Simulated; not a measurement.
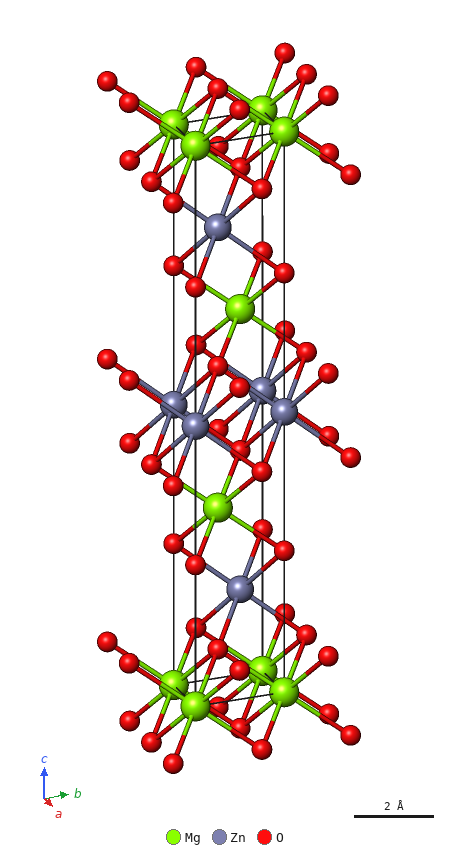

View slightly off an axis, drawn as a ball-and-stick model. The conventional unit cell is drawn as a box. A few atoms beyond the faces are included.

MgZnO$_{2}$, α-NaFeO₂ type, space group R-3m (No. 166), a = 3.001 Å, b = 3.001 Å, c = 14.625 Å, α = 90.00°, β = 90.00°, γ = 120.00°. Starting structure: a structure listed in the Materials Project. Earlier steps of the study may have refined or changed the cell and positions. It went into a calculation with the program.

This one geometry was computed with an electronic-structure code (DFT, plane waves, PAW) at six levels of theory: dielectric-dependent PBE0 (fraction 1/eps_inf of PBE), LDA, HSE06, r2SCAN0, PBE and Hartree-Fock. It was relaxed beforehand with r2SCAN.

Which level gives the highest pressure at this volume, and what does that say about its equilibrium volume?

Highest: PBE (6.8 GPa), which points to the largest equilibrium volume. Lowest, with the smallest volume: LDA (-6.3 GPa). Levels within 0.5 GPa of each other can't be told apart.

How does the band gap change with the level of theory?

LDA: a gap of 2.63 eV, indirect; PBE: a gap of 2.68 eV, indirect; HSE06: a gap of 4.47 eV, indirect; dielectric-dependent PBE0 (fraction 1/eps_inf of PBE): a gap of 5.17 eV, indirect; r2SCAN0: a gap of 5.71 eV, indirect; Hartree-Fock: a gap of 13.76 eV, indirect.

Collect the results in a table.

| level | cutoff (eV) | k-mesh of the run's cell | gap (eV) | pressure (GPa) |
| --- | --- | --- | --- | --- |
| dielectric-dependent PBE0 (fraction 1/eps_inf of PBE) | 420 | 6×6×6 | 5.17 | 0.3 |
| LDA | 420 | 10×10×10 | 2.63 | -6.3 |
| HSE06 | 420 | 6×6×6 | 4.47 | 0.2 |
| r2SCAN0 | 500 | 6×6×6 | 5.71 | -3.7 |
| PBE | 420 | 10×10×10 | 2.68 | 6.8 |
| Hartree-Fock | 420 | 6×6×6 | 13.76 | 0.3 |

Gaps are taken on the k-mesh, the band path or extra points of each run.

Timing: 6 timed runs behind this (inputs of 4 atoms) took 2.7 to 95 s of wall time each (median 76 s), on 2 threads of Arm Neoverse V2. For example: LDA single point, 2.7 s; PBE band structure, 3.4 s; HSE06 single point, 72 s; r2SCAN0 single point, 95 s. Launch command: `dft run input.yaml --threads 2 --pin off --max-ram 2211MiB --backend cpu --events-out ev --progress --plain --runs-dir out`. The times give a sense of scale, and aren't a controlled comparison. The hosts were shared with other jobs. The program was a development build.
